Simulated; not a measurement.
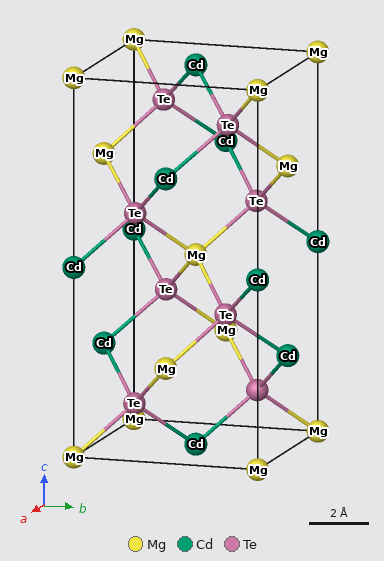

A ball-and-stick rendering, viewed slightly off an axis. The parallelepiped is the conventional unit cell. Cell: a = 6.559 Å, b = 6.559 Å, c = 13.147 Å, α = 90.00°, β = 90.00°, γ = 90.00°.

- Its composition is MgCdTe2.
- The structure has I-42d (No. 122) symmetry and a body-centred tetragonal lattice.
- It adopts the structure known as chalcopyrite.
- The cell comprises 4 formula units: 4 Mg, 4 Cd, 8 Te.
- About every Mg there are four Te in a tetrahedral arrangement at about 2.8 Å. Each Cd is bonded to four Te in a tetrahedral arrangement at about 2.9 Å. The coordination shell of Te holds two Mg and two Cd in a tetrahedral arrangement (about 2.8 Å to Mg, 2.9 Å to Cd).
- The bonds build a three-dimensional framework.

Starting structure: a structure listed in the Materials Project. The final geometry of a relaxation with DFT PBE, scalar-relativistic, plane waves, PAW is shown.

A run of the PBE cell relaxation behind this (8 atoms in its input) needed 4.3 min on one thread of Intel Xeon Platinum 8375C (Ice Lake), with a peak memory of 0.87 GiB. The host was shared, and the program was a development build.
